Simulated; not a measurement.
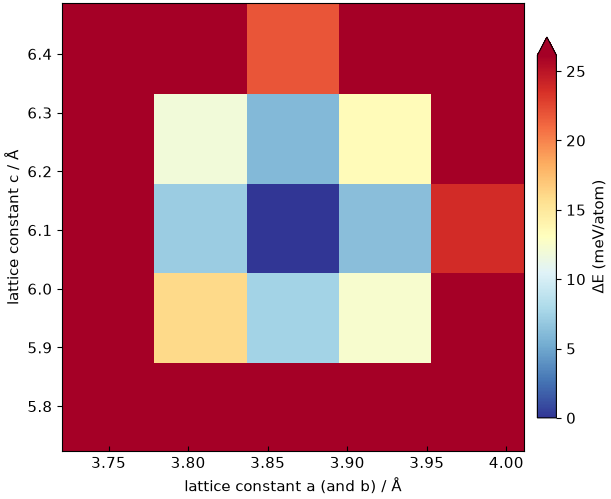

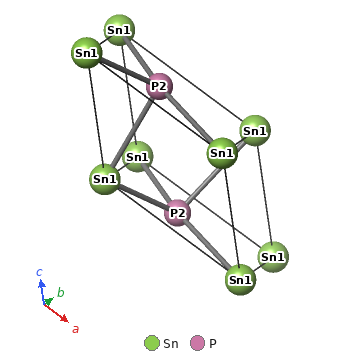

Energy landscape of SnP (I4mm, No. 107; 2 atoms in the cell). The energy is mapped over the lattice constants a and c of the conventional cell. Coordinates scanned: (1) lattice constant a (and b); (2) lattice constant c. Nothing is relaxed (fractional coordinates fixed). Grid: 5 × 5 points. Points are written as (first, second). All energies are given in meV/atom relative to the lowest grid point. Level of theory: DFT PBE, scalar-relativistic, plane waves, PAW. Settings: cutoff 420 eV, k-mesh 16×16×16, gaussian smearing 0.15 eV, no spin polarisation.

In the figure: one coloured cell a grid point, one colour for all values above the top of the scale. The second picture is the structure at the lowest point

Summarise what can be read from the map.

The lowest grid point is at (3.866 Å, 6.104 Å). It is the only kind of minimum in the scanned range. The highest grid point, (3.750 Å, 5.799 Å), lies 68.6 meV/atom above the lowest. Round the minimum the two coordinates are weakly coupled (coupling 0.09 in units of the two stiffnesses).

Grid values (meV/atom):

| lattice constant c ↓, lattice constant a (and b) → | 3.750 | 3.808 | 3.866 | 3.924 | 3.982 |
| --- | --- | --- | --- | --- | --- |
| 6.410 | 46.8 | 26.5 | 21.9 | 30.6 | 50.4 |
| 6.257 | 33.6 | 11.9 | 6.0 | 13.5 | 32.2 |
| 6.104 | 30.2 | 7.1 | 0.0 | 6.3 | 23.8 |
| 5.952 | 40.3 | 16.0 | 7.5 | 12.4 | 28.5 |
| 5.799 | 68.6 | 42.9 | 32.8 | 36.0 | 50.2 |

Each point was launched as `dft run input.yaml --threads 1 --pin off --max-ram 2048MiB --backend cpu --events-out ev --progress --plain --runs-dir out`. Time for the 25 points that were run: 7.9 min on 1 thread of Arm Neoverse V2 (shared host).
